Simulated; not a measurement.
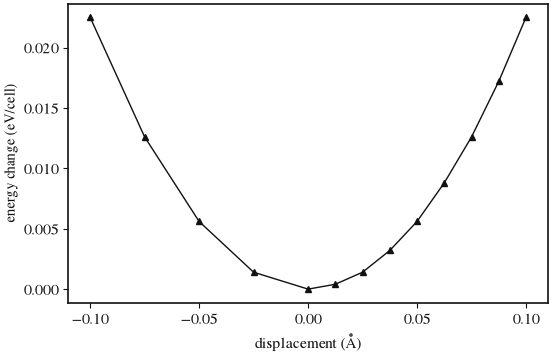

The picture above shows the energy change against displacement for LiC, space group Immm (No. 71).

Starting cell:
```
CELL_PARAMETERS angstrom
-1.78655 2.40274 2.65248
1.78655 -2.40274 2.65248
1.78655 2.40274 -2.65248
ATOMIC_POSITIONS crystal
Li 0.73854 0.23854 0.50000
Li 0.26146 0.76146 0.50000
C 0.13078 0.00000 0.13078
C 0.86922 0.00000 0.86922
```

Computed with an electronic-structure code: all atoms of one element of a crystal moved along a line, all else fixed, by plane-wave density functional theory with PAW datasets, free energies less that of the undisturbed cell; scalar-relativistic. Level: PBEsol, no spin polarisation.

- wave cutoff: 420 eV
- k mesh: 8×8×8
- occupations: Gaussian
- smearing width: 0.05 eV
- k shift: (0, 0, 0) (mesh steps)
- start: relaxed
- moved element: C
- direction: (1, 0, 0) (Cartesian unit vector)

The points at displacement −0.075, −0.025, 0.05 and 0.1 follow from computed ones by symmetry.

At which displacement is the energy change least?

The lowest computed point is at displacement 0.0000 Å (0.0000 eV/cell).

What does the calculation give for the harmonic force constant k (E = k x²/2 near the start)?

4.48 eV/Å².

Timing: 9 of the runs behind this (PBEsol single point; inputs of 4 atoms) took 3.6 to 6.1 s of wall time each (median 4.5 s), on one thread of Arm Neoverse V1. Launch command: `dft run input.yaml --threads 1 --pin off --max-ram 2560MiB --backend cpu --events-out ev --progress --plain --runs-dir out`. The hosts were shared, so the times are rough. The program was a development build.
